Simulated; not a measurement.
System: cubic antiperovskite-type Ag$_{3}$SI, space group Pm-3m, 5 atoms in the cell, relaxed with r2SCAN; cubic a = 4.960 Å. Run without spin-orbit coupling: PBE, built-in PAW set, 6×6×6 k mesh, 420 eV cutoff, Fermi-Dirac smearing of 0.02 eV. Run with it: PBE, built-in PAW set, 6×6×6 k mesh, 420 eV cutoff, Fermi-Dirac smearing of 0.02 eV. Neither carries moments.

Without spin-orbit coupling the direct gaps are 1.08 eV at M and 2.22 eV at Γ.

### What does spin-orbit coupling change near the gap?

Without it a twofold level lies 0.709 eV above a single one. The coupling mixes them into three pairs, the lower two 0.243 and 1.023 eV under the top one. The vertical gap goes from 1.08 to 0.89 eV at M and from 2.22 to 1.96 eV at Γ. The smallest gap over all k points computed narrows from 0.67 eV (valence top at M, conduction bottom at Γ) to 0.49 eV.

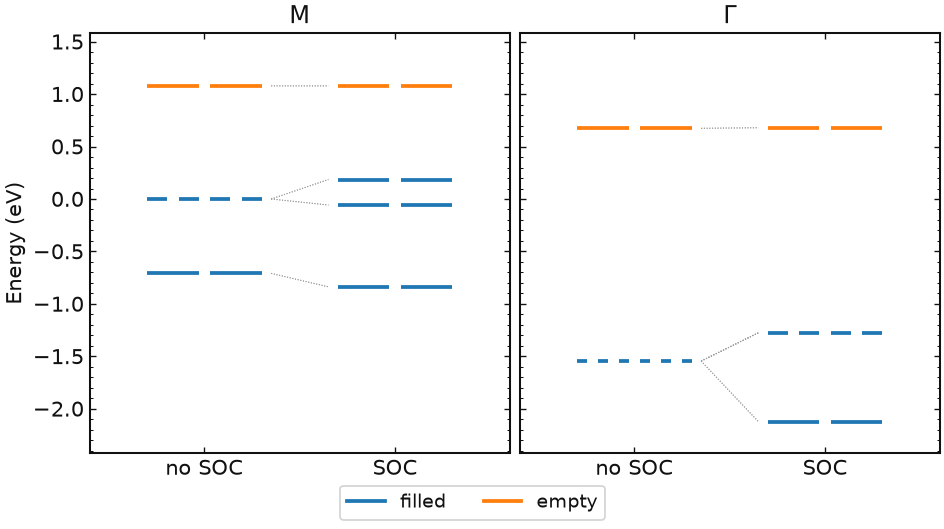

Levels at M and Γ, each bar one state with spin counted. Zero is the valence top without spin-orbit coupling, and the two sets are aligned on the mean of the six top valence states at M.

LDA, GGA and most meta-GGA functionals understate gaps.

Timing: of two timed runs behind this (inputs of 5 atoms), the shorter took 6.6 s of wall time and the longer 19 s, on 2 threads of AMD EPYC 7R13 (Zen 3), plus one NVIDIA H100 GPU for one of the runs. Of these: PBE band structure, 6.6 s on 2 threads. The hosts were shared, so the times are rough. The program was a development build.
